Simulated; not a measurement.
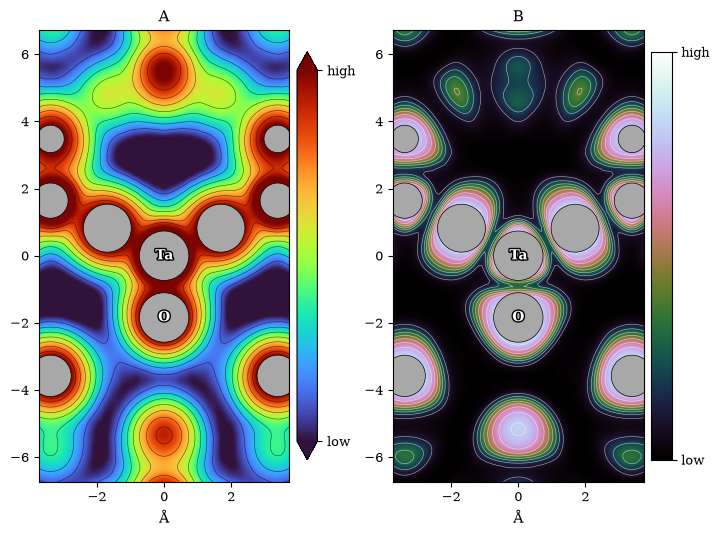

Ta2O5: 2 fields on the (101) plane of the conventional cell, with unlabelled colour scales. Grey discs cover the atomic cores.

Space group C2/m; a cell that goes back to a database of computed crystals (as listed there, or changed since), not necessarily the ambient phase; started from the database structure prototype, which need not be the ambient phase.

These are results of DFT, PBE0, plane waves, PAW, not measurements.

The calculation's input:

```
crystal:
  lattice:
    - [4.2151101841, -3.3839794294, 0.1954622356]
    - [4.2151101841, 3.3839794294, 0.1954622356]
    - [-3.783866156, 0.0, 4.1166873546]
  atoms:
    - { symbol: Ta, position: [0.2357453971, 0.2046033904, 0.1209788664] }
    - { symbol: Ta, position: [0.7953966096, 0.7642546029, 0.8790211336] }
    - { symbol: O, position: [0.5155724283, 0.4844275717, 0.5] }
    - { symbol: O, position: [0.5155703899, 0.9844278775, 0.9999987962] }
    - { symbol: O, position: [0.9265983831, 0.8954573306, 0.7139968159] }
    - { symbol: O, position: [0.1045426694, 0.0734016169, 0.2860031841] }
    - { symbol: O, position: [0.0155721225, 0.4844296101, 1.2038e-06] }
kpoints:
  mp_grid: { grid: [4, 4, 4] }
  band_path:
    path:
      - [0.0, 0.0, 0.0]
      - [0.0, 0.0, 0.5]
      - [-0.2585298546, 0.2585298546, 0.5]
      - [-0.7414701454, -0.2585298546, 0.5]
      - [-0.5, -0.5, 0.5]
      - [-0.5, 0.5, 0.0]
      - [-0.5, 0.0, 0.5]
      - [-0.5, 0.0, 0.0]
    npoints: 1
hamiltonian:
  xc: pbe0
scf:
  occupations: { method: fixed }
  n_extra_bands: 5
output:
  forces: true
  stress: true
  eigenvalues: true
  write_density: true
  write_potential: true
  elf: true
  volumetric_format: npy
```

Launched as:

```sh
dft run input.yaml --threads 4 --pin off --max-ram 5529MiB --backend cpu --events-out ev --progress --plain --runs-dir out
```

Below, planes, directions and counts refer to the conventional cell (a = 8.44 Å, b = 6.77 Å, c = 5.59 Å, α = 90.00°, β = 129.93°, γ = 90.00°).

Which field does each panel show? The fields are: electron localisation function and valence pseudo-density.

Panel A: valence pseudo-density. Panel B: electron localisation function. From the grid: Ta–O (1.84 Å): the density is about 1.4 e/Å³ at the midpoint; the ELF peaks at about 0.80 in the valence shell of O, 0.6 Å from its nucleus, and drops to about 0.30 between the two atoms.

Time and hardware: the PBE0 single point behind this (7 atoms in its input) took 4.5 min (wall time) on 4 threads of Intel Xeon at 2.5 GHz (Skylake/Cascade Lake), with a peak memory of 2.6 GiB. The host was shared, so the time is rough. The program was a development build.
